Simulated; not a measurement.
Hf₅Si₆SbO₂₄ (cell with a defect)

Input file:

```
crystal:
  lattice:
    - [0.0, -6.5820233891, 0.0]
    - [-6.5820233891, 0.0, 0.0]
    - [3.2910116945, 3.2910116945, -8.9492009149]
  atoms:
    - { symbol: Sb, position: [0.3333333333, 0.3333333333, 0.6666666667], spin: 0.111 }
    - { symbol: Hf, position: [1.0, 1.0, 0.0] }
    - { symbol: Hf, position: [0.6666666667, 0.6666666667, 0.3333333333] }
    - { symbol: Hf, position: [0.0833333333, 0.5833333333, 0.1666666667] }
    - { symbol: Hf, position: [0.75, 0.25, 0.5] }
    - { symbol: Hf, position: [0.4166666667, 0.9166666667, 0.8333333333] }
    - { symbol: Si, position: [0.5833333333, 0.0833333333, 0.1666666667] }
    - { symbol: Si, position: [0.25, 0.75, 0.5] }
    - { symbol: Si, position: [0.9166666667, 0.4166666667, 0.8333333333] }
    - { symbol: Si, position: [0.5, 0.5, 0.0] }
    - { symbol: Si, position: [0.1666666667, 0.1666666667, 0.3333333333] }
    - { symbol: Si, position: [0.8333333333, 0.8333333333, 0.6666666667] }
    - { symbol: O, position: [0.4120832949, 0.2272916511, 0.4545833021], spin: 0.111 }
    - { symbol: O, position: [0.0787499615, 0.8939583177, 0.7879166355] }
    - { symbol: O, position: [0.7454166282, 0.5606249844, 0.1212499688] }
    - { symbol: O, position: [0.6439583177, 0.9591666739, 0.2879166355] }
    - { symbol: O, position: [0.3106249844, 0.6258333406, 0.6212499688], spin: 0.111 }
    - { symbol: O, position: [0.9772916511, 0.2925000073, 0.9545833021] }
    - { symbol: O, position: [0.6439583177, 0.3287499615, 0.2879166355] }
    - { symbol: O, position: [0.3106249844, 0.9954166282, 0.6212499688], spin: 0.111 }
    - { symbol: O, position: [0.9772916511, 0.6620832949, 0.9545833021] }
    - { symbol: O, position: [0.3758333406, 0.5606249844, 0.1212499688] }
    - { symbol: O, position: [0.0425000073, 0.2272916511, 0.4545833021], spin: 0.111 }
    - { symbol: O, position: [0.7091666739, 0.8939583177, 0.7879166355] }
    - { symbol: O, position: [0.1060416823, 0.2908333261, 0.2120833645] }
    - { symbol: O, position: [0.7727083489, 0.9574999927, 0.5454166979] }
    - { symbol: O, position: [0.4393750156, 0.6241666594, 0.8787500312], spin: 0.111 }
    - { symbol: O, position: [0.3379167051, 0.0227083489, 0.0454166979] }
    - { symbol: O, position: [0.0045833718, 0.6893750156, 0.3787500312] }
    - { symbol: O, position: [0.6712500385, 0.3560416823, 0.7120833645], spin: 0.111 }
    - { symbol: O, position: [0.7074999927, 0.0227083489, 0.0454166979] }
    - { symbol: O, position: [0.3741666594, 0.6893750156, 0.3787500312] }
    - { symbol: O, position: [0.0408333261, 0.3560416823, 0.7120833645], spin: 0.111 }
    - { symbol: O, position: [0.4393750156, 0.2545833718, 0.8787500312], spin: 0.111 }
    - { symbol: O, position: [0.1060416823, 0.9212500385, 0.2120833645] }
    - { symbol: O, position: [0.7727083489, 0.5879167051, 0.5454166979] }
  host:
    lattice:
      - [-3.2910116945, 3.2910116945, 2.9830669716]
      - [3.2910116945, -3.2910116945, 2.9830669716]
      - [3.2910116945, 3.2910116945, -2.9830669716]
    atoms:
      - { symbol: Hf, position: [0.0, 0.0, 0.0] }
      - { symbol: Hf, position: [0.75, 0.25, 0.5] }
      - { symbol: Si, position: [0.25, 0.75, 0.5] }
      - { symbol: Si, position: [0.5, 0.5, 0.0] }
      - { symbol: O, position: [0.133333403, 0.3181250468, 0.8152083562] }
      - { symbol: O, position: [0.0681250468, 0.7529166906, 0.6847916438] }
      - { symbol: O, position: [0.0681250468, 0.383333403, 0.3152083562] }
      - { symbol: O, position: [0.5029166906, 0.3181250468, 0.1847916438] }
      - { symbol: O, position: [0.6818749532, 0.4970833094, 0.8152083562] }
      - { symbol: O, position: [0.616666597, 0.9318749532, 0.6847916438] }
      - { symbol: O, position: [0.2470833094, 0.9318749532, 0.3152083562] }
      - { symbol: O, position: [0.6818749532, 0.866666597, 0.1847916438] }
basis:
  ecutwfc: 420
  xc_grid: 2
kpoints:
  mp_grid: { grid: [2, 2, 2], shift: [0.0, 0.0, 0.0] }
hamiltonian:
  xc: pbesol
scf:
  occupations: { method: gaussian, width: 0.02 }
  lower_state_search: "off"
output:
  forces: true
  stress: false
  eigenvalues: true
  populations: true
  charged_corrections:
    defect_position: [0.33333333, 0.33333333, 0.66666667]
    epsilon: [[12.0171, 0.0, 0.0], [0.0, 12.0171, 0.0], [0.0, 0.0, 11.9651]]
  write_density: true
  write_potential: true
  elf: true
  volumetric_format: npy
magnetization:
  spin_polarized: true
relax:
  adjacent_minimum: "off"
  f_tol: 0.03
  max_steps: 40
```

Command:

```sh
dft run input.yaml --threads 8 --pin off --max-ram 16384MiB --backend cpu --events-out ev --progress --plain --runs-dir out
```

The fields are those of the run's last geometry, not of the input's.

Spin-polarised.

Level of theory: DFT PBEsol, scalar-relativistic, plane waves, PAW.

Core electrons are frozen (PAW), and the valence fields are smoothed inside the atomic spheres.

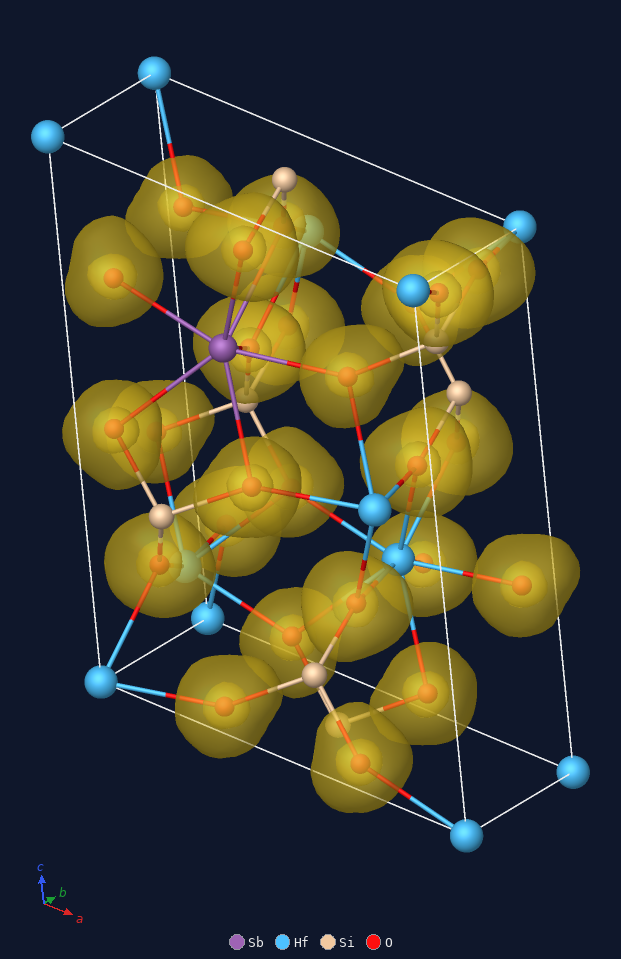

Figure 1. Isosurface of the ELF at 0.7 (yellow), seen slightly off an axis. Only the valence region is drawn (cores and ρ < 0.01 e/Å³ removed). Sticks mark near contacts.

**Identify the bonds, lone pairs and shells in this picture.**

At this value the surface marks out 24 regions on O in which the atom's valence shell and bonds are merged, counted in one cell of 36 atoms. Regions shared between cells count once.


Si–O (1.62 Å): the ELF peaks at about 0.85 between the atoms. Hf–O (2.10 Å): the ELF peaks at about 0.85 in the valence shell of O, 0.6 Å from its nucleus, and drops to about 0.15 between the two atoms; no shared electron pair shows on this line.

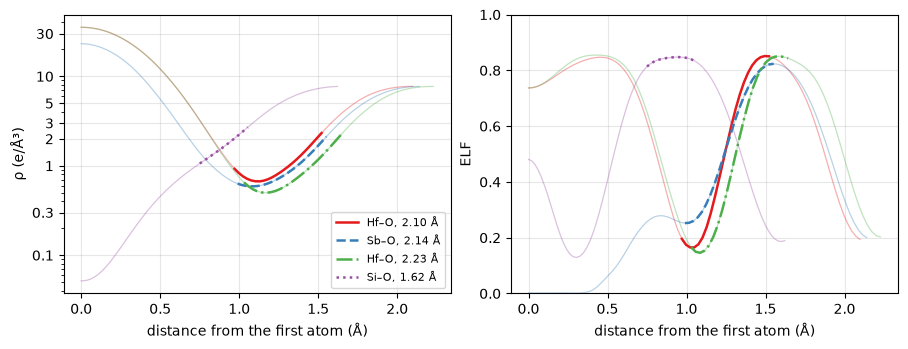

Figure 2. Valence charge density (pseudo) and ELF along straight lines between neighbouring atoms. Thin, pale parts lie inside the atomic spheres.

**Compare the contacts.**

Hf–O (2.10 Å): ρ at the midpoint is about 0.72 e/Å³; the ELF peaks at about 0.85 in the valence shell of O, 0.6 Å from its nucleus, and drops to about 0.15 between the two atoms: no shared electron pair shows on this line.
Sb–O (2.14 Å): ρ at the midpoint is about 0.59 e/Å³; the ELF peaks at about 0.80 in the valence shell of O, 0.6 Å from its nucleus, and is about 0.25 at the midpoint; no localised pair shows between them.
Hf–O (2.23 Å): ρ is about 0.52 e/Å³ halfway; the ELF peaks at about 0.85 in the valence shell of O, 0.6 Å from its nucleus, and drops to about 0.15 between the two atoms; no localised pair shows between them.
Si–O (1.62 Å): ρ is about 1.3 e/Å³ halfway; the ELF peaks at about 0.85 between the atoms.

**Metal or insulator at this level of theory?**

It has no gap at the Fermi level in this calculation.

The PBEsol relaxation behind this (36 atoms in its input) took 55 s on 8 threads of Arm Neoverse V1, with a peak memory of 2.4 GiB. The machine was shared, so the time is rough. The program was a development build.
